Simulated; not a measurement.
Geometry relaxation of HfS

System: HfS (P-6m2, 2 atoms in the cell).
Method: DFT LDA, scalar-relativistic, plane waves, PAW, no spin polarisation.

The structure derives from a Materials Project entry. It belongs to a series of runs on one base structure; here: cell and atoms relaxed tightly for response. Figures and captions count atoms from 1; the log counts them from 0 in places.

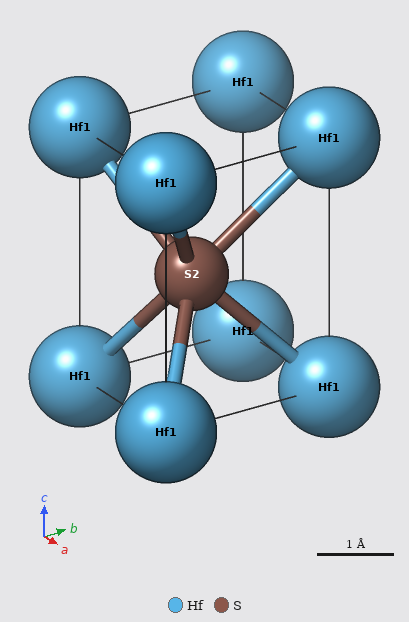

The starting structure (ball-and-stick view of the cell of the calculation, seen slightly off an axis; atoms are numbered from 1 in the order of the input). Near neighbours in the crystal (not all of them lie inside the picture): Hf has 6 S at 2.56 Å; S has 6 Hf at 2.56 Å.

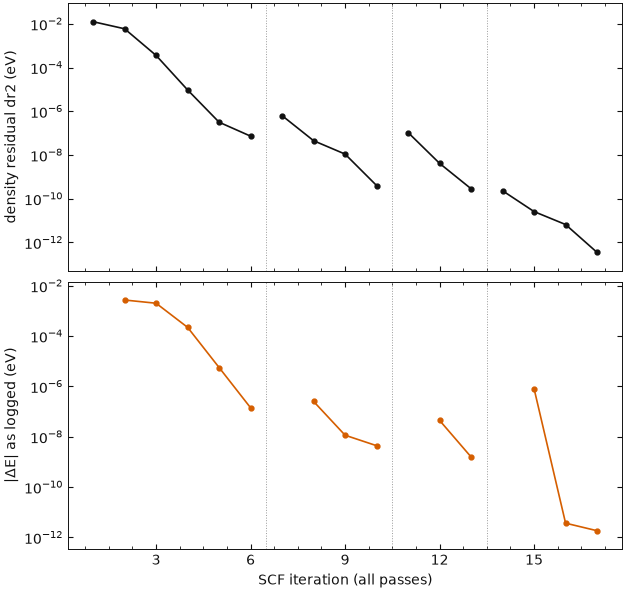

Convergence of the self-consistent field: density residual dr2 and size of the energy change against the SCF iteration. The dotted lines part the SCF passes of the relaxation: geometry steps, rejected trials and re-solves on a re-selected basis. The passes take 6, 4, 3 and 4 iterations.

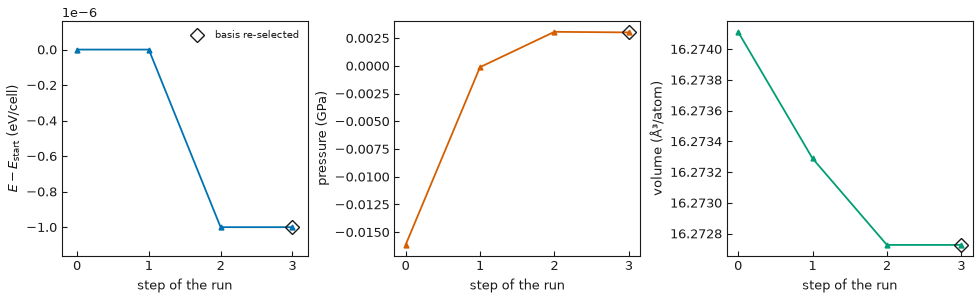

Progress of the relaxation, step by step (the first geometry is step 0 here and step 1 in the log). No atom moves by more than 0.005 Å. The cell stays as it was. The space group stays P-6m2 (No. 187). Over 2 geometry steps the energy falls by next to nothing (0.0 meV per cell of the calculation). All forces vanish by symmetry, so only the cell relaxes. Pressure: −0.02 GPa at the start and 0.00 GPa at the end. A last SCF at the same geometry on a re-selected plane-wave basis shifts the energy by next to nothing (0.0 meV per cell of the calculation).

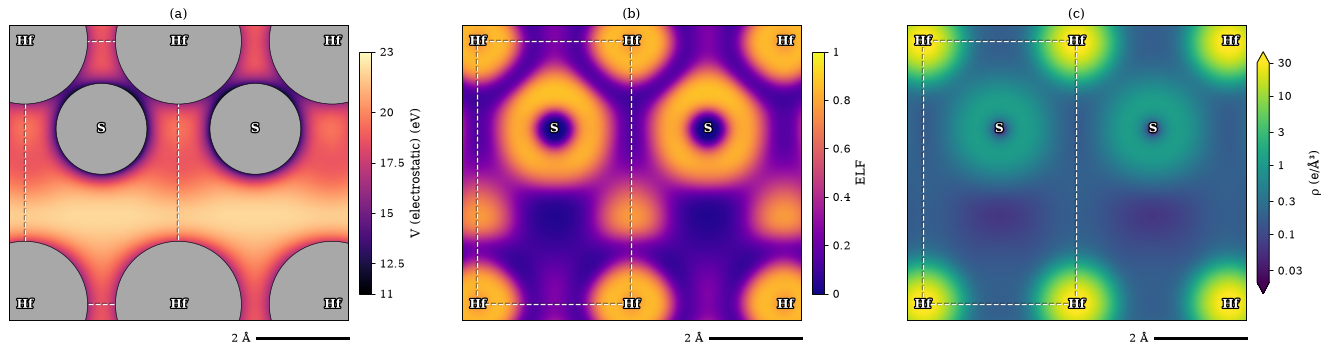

(a) electrostatic potential energy of an electron; (b) ELF; (c) valence electron density on the (110) plane of the conventional cell. Grey discs, where drawn, cover atomic cores. Hf–S (2.56 Å): the density is about 0.4 e/Å³ at the midpoint; the ELF is about 0.30 at the midpoint (no shared pair; the contact is polar). Away from the nuclei the density in this plane falls to 0.07 e/Å³ at its lowest. The strong features right at Hf lie inside the PAW spheres (semicore, d or f shells) and say nothing about bonding. Outside the cores the potential energy rises away from the atoms and is highest about 1.9 Å from the nearest atoms; outside the discs it spans about 11 eV, and its zero is arbitrary. The fields are those of the smooth PAW valence density.

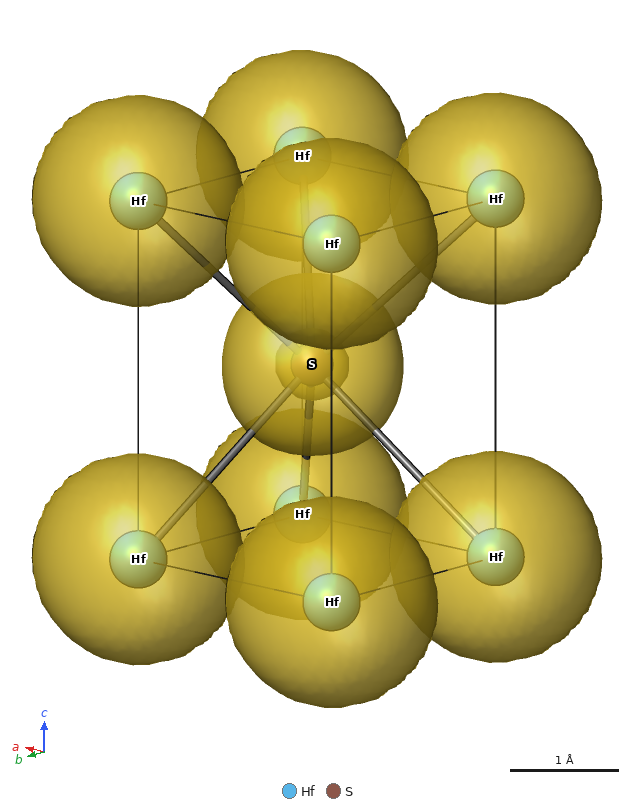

Isosurface of the valence electron density at 0.8 e/Å³ (yellow), seen at an oblique angle. Sticks mark near contacts. The outline is the cell set on symmetry axes. At this value the density breaks into separate islands; it holds about 75 % of the electrons treated as valence (semicore included). It is pinched off along the Hf–S (2.56 Å) contacts. On the grid the lowest density along these lines, outside the cores, is 0.4 e/Å³ (Hf–S, 2.56 Å).

The input that produced these results follows, with the program's output.

## Input file
```yaml
crystal:
  lattice:
    - [3.3356282243, 0.0, 0.0]
    - [-1.6678141121, 2.8887387798, 0.0]
    - [0.0, 0.0, 3.3778576889]
  atoms:
    - { symbol: Hf, position: [0.0, 0.0, 0.0] }
    - { symbol: S, position: [0.6666666667, 0.3333333333, 0.5] }
basis:
  ecutwfc: 420
kpoints:
  mp_grid: { grid: [12, 12, 12] }
hamiltonian:
  xc: lda
scf:
  occupations: { method: fermi_dirac, width: 0.15 }
output:
  forces: true
  stress: true
  eigenvalues: true
  write_density: true
  write_potential: true
  elf: true
  volumetric_format: npy
relax:
  adjacent_minimum: "off"
  f_tol: 0.001
  max_steps: 60
  cell: { stress_tol: 0.01 }
```

Run as:
```bash
dft run input.yaml --threads 1 --pin off --max-ram 3072MiB --backend cpu --events-out ev --progress --plain --runs-dir out
```

## The program's output
```
Engine: dft, x86_64-unknown-linux-gnu
Pseudopotentials: kind: paw
Pseudopotential: Hf, paw, valence charge 26, recommended cutoff 420 eV (normal), Hf.paw
Pseudopotential: S, paw, valence charge 6, recommended cutoff 420 eV (normal), S.paw
Functional definition: SPW92
  exchange = slater_x
  correlation = pw_c
Crystal: 2 atoms, lattice volume = 32.548 Å³
Basis set: ecut = 420 eV, 635 PW (Γ)
Bands: 20, of which v1, the nominal top of the filled ones, is band 16 counted from 1 (15 counted from 0)
Symmetry: 12 space group operations
Space group: P-6m2 (ITA 187), of the structure as read, at distance tolerance 3.2e-5 Å
k-points: 133 of 1728 (time reversal used)
Non-local potential: Hf, projectors of the file, l = 0: 3, l = 1: 2, l = 2: 2, l = 3: 3
Non-local potential: S, projectors of the file, l = 0: 2, l = 1: 2, l = 2: 2
PAW form: soft (Blöchl's): semilocal exchange-correlation on the pseudo side does not see the compensation charge
PAW frozen core: Hf, regenerated for the run's functional, and the local potential with it (the file was generated under x = pbe(κ = 0.804, μ = 0.2195149727645171), c = pbe(β = 0.06672455060314922))
PAW frozen core: S, regenerated for the run's functional, and the local potential with it (the file was generated under x = pbe(κ = 0.804, μ = 0.2195149727645171), c = pbe(β = 0.06672455060314922))
PAW one-centre angular grid: Hf, 590 points (default); XC on 64 Gauss nodes
PAW one-centre angular grid: S, 110 points (default); XC on 64 Gauss nodes
Initial density: superposition of atomic densities (neutral atoms: chi_scale 0, normalization atom), corrected by the library's trained network
Initial wavefunctions: pseudopotential atomic-orbital guess
Functional: x = slater, c = lda
SCF iter   1: F=—  HF=-16349.823606 eV  |F-HF|=—  |Δ(HF+E_count)|=         —  Δρ=6.84e-3  dr2=1.25e-2  ethr=1.77e-3  ⟨swp⟩=5.0  Hψ=11483  notcnv=0
preconditioner: auto → none  [metal: Δε(μ)=0.046 eV  Ē_g=17.356 eV  σ=0.150 eV  W_gap=0.08  n_scr=8 (ndim 8)  ℏωp=35.6 eV  f_vac=0.000  D(μ)=0.24/eV (n_scr^D=0)  sad-step TF]
SCF iter   2: F=—  HF=-16349.820910 eV  |F-HF|=—  |Δ(HF+E_count)|=   2.70e-3  Δρ=4.21e-3  dr2=5.92e-3  ethr=3.91e-5  ⟨swp⟩=1.0  Hψ=3729  notcnv=0
SCF iter   3: F=—  HF=-16349.818897 eV  |F-HF|=—  |Δ(HF+E_count)|=   2.01e-3  Δρ=9.22e-4  dr2=3.57e-4  ethr=1.85e-5  ⟨swp⟩=2.0  Hψ=4266  notcnv=0
SCF iter   4: F=—  HF=-16349.818676 eV  |F-HF|=—  |Δ(HF+E_count)|=   2.21e-4  Δρ=2.54e-4  dr2=9.43e-6  ethr=1.12e-6  ⟨swp⟩=2.0  Hψ=4318  notcnv=0
SCF iter   5: F=—  HF=-16349.818671 eV  |F-HF|=—  |Δ(HF+E_count)|=   5.59e-6  Δρ=3.47e-5  dr2=3.14e-7  ethr=2.95e-8  ⟨swp⟩=2.0  Hψ=4477  notcnv=0
SCF iter   6: F=-16349.818671 eV  HF=-16349.818671 eV  |F-HF|=8.82e-8  |Δ(HF+E_count)|=   1.40e-7  Δρ=1.36e-5  dr2=7.22e-8  ethr=3.13e-10  ⟨swp⟩=9.1  Hψ=20543  notcnv=0
SCF 1 converged in 6 iterations: F = -16349.818671 eV  dr2 = 7.22e-8
  Residual-converged pass: ⟨swp⟩=1.0  Hψ=3192  notcnv=0  max |occ|·‖R‖ = 7.1e-9 eV (tolerance 1.0e-8 eV)  dr2=7.22e-8  dr2_onsite=2.83e-8  max |Δocc| = 2.4e-10
  greatest PAW one-centre occupation: 0.998 electrons in one spin orbital (limit 2), on the Hf atom at site 0 (counted from 0), in its partial waves of l = 3
relax step   1: F+E_penalty+E_count = -16349.81867063 eV  Δ(F+E_penalty+E_count) = +0.000e0 eV  max|allowed force component| = 4.857e-17 eV/Å  Δτ_max = 0.0000 Å  P = -0.016 GPa  Ω = 32.548 Å³  (6 SCF iters, dr2 threshold 1.00e-7 eV, accepted)
Crystal: 2 atoms, lattice volume = 32.547 Å³
Initial density: handed on by an earlier stage of this run
Initial wavefunctions: those handed on with the density
iter 1 solved again at ethr=1.81e-9 eV; its pass at ethr=3.10e-3 eV (dr2=5.79e-7 eV) is discarded
SCF iter   1: F=—  HF=-16349.818672 eV  |F-HF|=—  |Δ(HF+E_count)|=         —  Δρ=3.81e-5  dr2=6.27e-7  ethr=1.81e-9  ⟨swp⟩=2.1  Hψ=13947  notcnv=0
preconditioner: auto → none  [metal: Δε(μ)=0.073 eV  Ē_g=17.353 eV  σ=0.150 eV  W_gap=0.12  n_scr=8 (ndim 8)  ℏωp=35.7 eV  f_vac=0.000  D(μ)=0.24/eV (n_scr^D=0)]
SCF iter   2: F=—  HF=-16349.818671 eV  |F-HF|=—  |Δ(HF+E_count)|=   2.51e-7  Δρ=1.24e-5  dr2=4.47e-8  ethr=1.81e-9  ⟨swp⟩=2.0  Hψ=4609  notcnv=0
SCF iter   3: F=—  HF=-16349.818671 eV  |F-HF|=—  |Δ(HF+E_count)|=   1.14e-8  Δρ=5.88e-6  dr2=1.09e-8  ethr=1.33e-11  ⟨swp⟩=7.9  Hψ=16799  notcnv=0
SCF iter   4: F=-16349.818671 eV  HF=-16349.818671 eV  |F-HF|=5.46e-12  |Δ(HF+E_count)|=   4.37e-9  Δρ=2.09e-6  dr2=3.97e-10  ethr=1.33e-11  ⟨swp⟩=7.0  Hψ=14975  notcnv=0
SCF 2 converged in 4 iterations: F = -16349.818671 eV  dr2 = 3.97e-10
relax step   2: F+E_penalty+E_count = -16349.81867138 eV  Δ(F+E_penalty+E_count) = -7.474e-7 eV  max|allowed force component| = 1.966e-17 eV/Å  Δτ_max = 0.0000 Å  P = -0.000 GPa  Ω = 32.547 Å³  energy of the carried Pulay correction = +3.201e-7 eV  (4 SCF iters, dr2 threshold 4.25e-9 eV, accepted)
Crystal: 2 atoms, lattice volume = 32.545 Å³
iter 1 solved again at ethr=3.20e-10 eV; its pass at ethr=3.10e-3 eV (dr2=1.02e-7 eV) is discarded
SCF iter   1: F=—  HF=-16349.818672 eV  |F-HF|=—  |Δ(HF+E_count)|=         —  Δρ=1.41e-5  dr2=1.06e-7  ethr=3.20e-10  ⟨swp⟩=2.1  Hψ=13999  notcnv=0
preconditioner: auto → none  [metal: Δε(μ)=0.073 eV  Ē_g=17.354 eV  σ=0.150 eV  W_gap=0.12  n_scr=8 (ndim 8)  ℏωp=35.7 eV  f_vac=0.000  D(μ)=0.24/eV (n_scr^D=0)]
SCF iter   2: F=—  HF=-16349.818672 eV  |F-HF|=—  |Δ(HF+E_count)|=   4.43e-8  Δρ=3.90e-6  dr2=4.11e-9  ethr=3.20e-10  ⟨swp⟩=2.0  Hψ=4096  notcnv=0
SCF iter   3: F=-16349.818672 eV  HF=-16349.818672 eV  |F-HF|=1.51e-10  |Δ(HF+E_count)|=   1.56e-9  Δρ=1.15e-6  dr2=2.83e-10  ethr=2.28e-12  ⟨swp⟩=6.9  Hψ=14583  notcnv=0
SCF 3 converged in 3 iterations: F = -16349.818672 eV  dr2 = 2.83e-10
relax step   3: F+E_penalty+E_count = -16349.81867190 eV  Δ(F+E_penalty+E_count) = -5.224e-7 eV  max|allowed force component| = 4.510e-17 eV/Å  Δτ_max = 0.0000 Å  P = +0.003 GPa  Ω = 32.545 Å³  energy of the carried Pulay correction = +5.752e-7 eV  (3 SCF iters, dr2 threshold 7.31e-10 eV, accepted)
Initial wavefunctions: pseudopotential atomic-orbital guess (no wavefunctions were taken with the density)
iter 1 solved again at ethr=1.52e-8 eV; its pass at ethr=3.10e-3 eV (dr2=4.87e-6 eV) is discarded
SCF iter   1: F=—  HF=-16349.818671 eV  |F-HF|=—  |Δ(HF+E_count)|=         —  Δρ=1.17e-6  dr2=2.29e-10  ethr=1.52e-8  ⟨swp⟩=3.3  Hψ=19926  notcnv=0
eigensolver tolerance schedule: the retry pair's looser diagonalisation over-reported the residual by 21278.55 of it (diagonalisation noise at 0.12 of the residual, at the tolerance the schedule requests for it); recorded, not acted on — ethr = c·dr2/N_el stays at c = 1.0e-1
SCF iter   2: F=—  HF=-16349.818672 eV  |F-HF|=—  |Δ(HF+E_count)|=   8.04e-7  Δρ=5.30e-7  dr2=2.55e-11  ethr=7.15e-13 (applied; sched 1.00e-12)  ⟨swp⟩=3.1  Hψ=6482  notcnv=0
SCF iter   3: F=—  HF=-16349.818672 eV  |F-HF|=—  |Δ(HF+E_count)|=  3.64e-12  Δρ=2.46e-7  dr2=6.52e-12  ethr=7.97e-14 (applied; sched 1.00e-12)  ⟨swp⟩=2.0  Hψ=4797  notcnv=0
SCF iter   4: F=-16349.818672 eV  HF=-16349.818672 eV  |F-HF|=1.82e-12  |Δ(HF+E_count)|=  1.82e-12  Δρ=5.39e-8  dr2=3.45e-13  ethr=1.00e-12  ⟨swp⟩=3.7  Hψ=12583  notcnv=0
SCF 4 converged in 4 iterations: F = -16349.818672 eV  dr2 = 3.45e-13
relax step   4: F+E_penalty+E_count = -16349.81867183 eV  Δ(F+E_penalty+E_count) = +7.517e-8 eV  max|allowed force component| = 7.286e-17 eV/Å  Δτ_max = 0.0000 Å  P = +0.003 GPa  Ω = 32.545 Å³  stress off target by 3.23e-3 GPa  SCF on the basis re-selected at this cell (its energy is not comparable with the rows above)  (4 SCF iters)
basis re-selected at this cell: Δ(F+E_penalty+E_count) = +7.517e-8 eV, ΔP = -0.000 GPa vs the last step (what re-selecting the basis moved, of the pressure what is left beyond the Pulay correction that the steps carried, after the strain that the cell walked since its last selection, with what the two solves' SCF thresholds leave and, on support functions, any second-order correction that the steps lacked; it is no measure of the basis error at this ecutwfc). This SCF's stress stands 3.23e-3 GPa from its target on what of the cell is left free (relax.cell.stress_tol is 1.00e-2 GPa) and its largest allowed force component is 7.29e-17 eV/Å (relax.f_tol is 1.00e-3 eV/Å): within both
SCF converged after 4 iterations
Free energy (F): -16349.818672 eV
Harris-Foulkes:  -16349.818672 eV  (|F-HF|=1.82e-12)
Internal energy: -16349.797667 eV  (E = F + TS)
E sigma→0 (E₀):  -16349.808169 eV
Entropy (-TS):   -0.021005 eV (-10.502 meV/atom)
Fermi energy:    19.153647 eV
--- Per-component energies (eV) ---
  E_band       = 62.237452
  E_kinetic    = 538.296112
  E_local      = -5567.333993  (includes V_loc(G=0)·N_el)
  E_nonlocal   = -1203.839718
  E_hartree    = 2621.785528
  E_xc         = -396.949422
  E_vxc        = -358.575095  (∫ρ·V_xc dr)
  E_paw        = -7254.356971  (= ΣΔE_a)
  E_vpaw       = 1410.119089  (= ΣTr[D̂ρ^β])
  E_aug_tail   = 0.000000  (compensation charges beyond the density's cutoff)
  E_ewald      = -5090.009643
  E_core_change = 2.610440  (= ΣΔE_core)
  E_smearing   = -0.021005  (= −TS)
  E_closure    = -0.000000  (closes the sum)
  Σ components = -16349.818672   (vs F -16349.818672, Δ=0.00e0)
--- Forces (eV/Å), atoms counted from 1 ---
  atom   1  Hf    -0.00000000    -0.00000000    -0.00000000
  atom   2  S     -0.00000000    -0.00000000     0.00000000
  max |Σ_I F_I| component: 1.87e-16 eV/Å
--- Stress (GPa, compression-positive) ---
        0.003228      -0.000000      -0.000000
        0.000000       0.003228       0.000000
       -0.000000       0.000000       0.002579
  P = ⅓ Tr σ = 0.0030 GPa (0.030 kbar)
--- Band table (eV; the first three rows and the last of 133) ---
  k-point 0: bands = ["-43.1896", "-11.9774", "-11.7043", "-11.7043", "2.7375", "6.7918", "6.7935", "6.7935", "6.7947", "6.7947", "6.8313", "6.8814", "15.1682", "15.1682", "15.5235", "15.9376", "21.1021", "21.8423", "21.8423", "22.3384"]
  k-point 1: bands = ["-43.1889", "-12.0015", "-11.7024", "-11.7024", "2.8323", "6.7897", "6.7916", "6.7916", "6.7969", "6.7969", "6.8312", "6.8814", "14.5708", "15.2062", "15.2062", "16.7989", "21.0493", "21.0493", "21.3144", "23.0477"]
  k-point 2: bands = ["-43.1870", "-12.0667", "-11.6972", "-11.6972", "3.1024", "6.7845", "6.7879", "6.7879", "6.8017", "6.8017", "6.8306", "6.8814", "13.3852", "15.3092", "15.3092", "17.8064", "20.1912", "20.1912", "21.8485", "23.3810"]
  k-point 132: bands = ["-43.1549", "-12.1814", "-11.9919", "-11.9481", "4.6759", "6.7985", "6.7996", "6.8064", "6.8069", "6.8315", "6.8641", "6.9009", "11.7094", "12.6002", "14.1577", "18.9350", "21.8313", "23.3394", "23.6296", "25.1868"]
--- Relaxed structure (3 steps of the walk, 3 accepted, 1 SCFs on fresh bases) ---
  F+E_penalty+E_count = -16349.81867183 eV   max|allowed force component| = 7.286e-17 eV/Å   (the final SCF, on the basis selected at the relaxed cell)
  cell:  # Å, volume = 32.5454 Å³
    - [3.335762163812267, -2.8868645651435492e-11, 7.733827122768773e-21]
    - [-1.6678810818811325, 2.888854774858806, -3.866913561326887e-21]
    - [7.831738327750658e-21, -5.433439217377176e-34, 3.3772988015170826]
  atoms:
    - { symbol: Hf, position: [-3.700743415524895e-17, -4.484155085839415e-44, -2.732031709678313e-35] }
    - { symbol: S, position: [0.6666666666666667, 0.3333333333333333, 0.49999999999999994] }
```

## Trajectory as extended XYZ (Å, eV, eV/Å), 4 frames, from step=1 to step=4
```
2
Lattice="3.3356 0.0000 0.0000 -1.6678 2.8887 0.0000 0.0000 0.0000 3.3779" Properties=species:S:1:pos:R:3:forces:R:3 step=1 energy=-16349.81867 pressure_GPa=-0.02
Hf    0.0000    0.0000    0.0000    0.0000   0.0000   0.0000
S     1.6678    0.9629    1.6889    0.0000   0.0000   0.0000
2
Lattice="3.3360 0.0000 0.0000 -1.6680 2.8890 0.0000 0.0000 0.0000 3.3770" Properties=species:S:1:pos:R:3:forces:R:3 step=2 energy=-16349.81867 pressure_GPa=-0.00
Hf    0.0000    0.0000    0.0000    0.0000   0.0000   0.0000
S     1.6680    0.9630    1.6885    0.0000   0.0000   0.0000
2
Lattice="3.3358 0.0000 0.0000 -1.6679 2.8889 0.0000 0.0000 0.0000 3.3773" Properties=species:S:1:pos:R:3:forces:R:3 step=3 energy=-16349.81867 pressure_GPa=0.00
Hf    0.0000    0.0000    0.0000    0.0000   0.0000   0.0000
S     1.6679    0.9630    1.6886    0.0000   0.0000   0.0000
2
Lattice="3.3358 0.0000 0.0000 -1.6679 2.8889 0.0000 0.0000 0.0000 3.3773" Properties=species:S:1:pos:R:3:forces:R:3 step=4 energy=-16349.81867 pressure_GPa=0.00
Hf    0.0000    0.0000    0.0000    0.0000   0.0000   0.0000
S     1.6679    0.9630    1.6886    0.0000   0.0000   0.0000
```

## Key numbers

- outcome: converged
- space group (tolerance 0.01 Å): P-6m2 (187)
- electrons treated: 32
- free energy: −16349.8187 eV
- Fermi energy: 19.154 eV
- gap on the k-point mesh: none (metallic)
- pressure: 0.00 GPa
- final volume: 32.55 Å³
- largest force (length of the vector) at the end: under 0.001 eV/Å
- final cell: a = 3.336 Å, b = 3.336 Å, c = 3.377 Å, α = 90.00°, β = 90.00°, γ = 120.00°
- hardware: 1 thread of AMD EPYC (Zen 3), 189 GiB of memory available, shared host
- wall time: 67 s
- peak memory: 0.43 GiB

## Remarks

Results are sensitive to the k-point mesh. Spin–orbit coupling is left out, which matters for Hf.
